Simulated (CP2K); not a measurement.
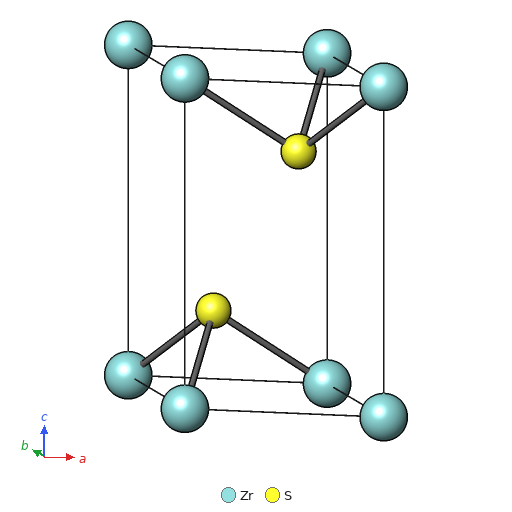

System: ZrS₂, space group P-3m1 (No. 164). The picture shows the conventional cell.

The given structure:
```cif
data_structure
_symmetry_space_group_name_H-M 'P 1'
_symmetry_Int_Tables_number 1
_cell_length_a 3.6914
_cell_length_b 3.6914
_cell_length_c 6.0411
_cell_angle_alpha 90.000
_cell_angle_beta 90.000
_cell_angle_gamma 120.000
_cell_volume 71.29
loop_
_atom_site_label
_atom_site_type_symbol
_atom_site_fract_x
_atom_site_fract_y
_atom_site_fract_z
_atom_site_occupancy
Zr1 Zr 0.00000 0.00000 0.00000 1
S1 S 0.33333 0.66667 0.23791 1
S2 S 0.66667 0.33333 0.76209 1
```

Computed with CP2K 2026.2: DFT in Gaussian orbitals with a plane-wave density, no spin polarisation; energies at scaled volumes of the given cell, shape and fractions fixed, counted from the fit's minimum, third-order Birch-Murnaghan fit. Level: PBEsol.

```csv
setting,value
k mesh,8×8×5
occupations,Fermi–Dirac
smearing width,0.05 eV
potentials,GTH PBE with UZH TZVP basis
density cutoff,6123 eV
program settings,"ngrids 4, basis sets Zr TZVP-MOLOPT-PBE-GTH-q12, basis sets S TZVP-MOLOPT-PBE-GTH-q6, cutoff ry 450 Ry, rel cutoff ry 60 Ry"
```

What does the calculation give for the energy and pressure against volume? The volume takes the values 22.34, 22.81, 23.29, 23.76, 24.24, 24.71, 25.19 Å³/atom.

A third-order Birch–Murnaghan fit gives V0 = 23.29 Å³/atom, B0 = 94.9 GPa and B′ = 4.1. The energy is 12.52 meV/atom at volume 22.34 Å³/atom and 39.95 meV/atom at 25.19 Å³/atom; the lowest computed point is at volume 23.29 Å³/atom (0.00 meV/atom). The pressure falls from 4.34 GPa at volume 22.34 Å³/atom to −6.32 GPa at 25.19 Å³/atom, and changes sign near 23.30 Å³/atom.

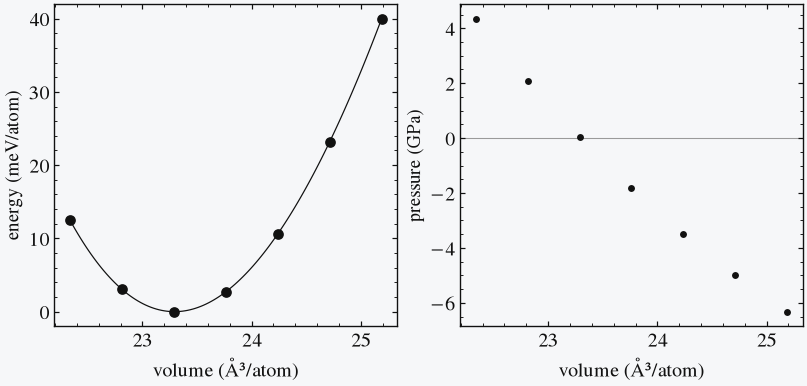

Limits of the calculation: shape and atomic fractions are frozen while scaling, which makes layered, chain and framework solids too stiff.

The PBEsol equation of state behind this (3 atoms in its input) took 6 min of wall time on one thread of AMD EPYC 7R43 (Zen 3). The host was shared with other jobs.
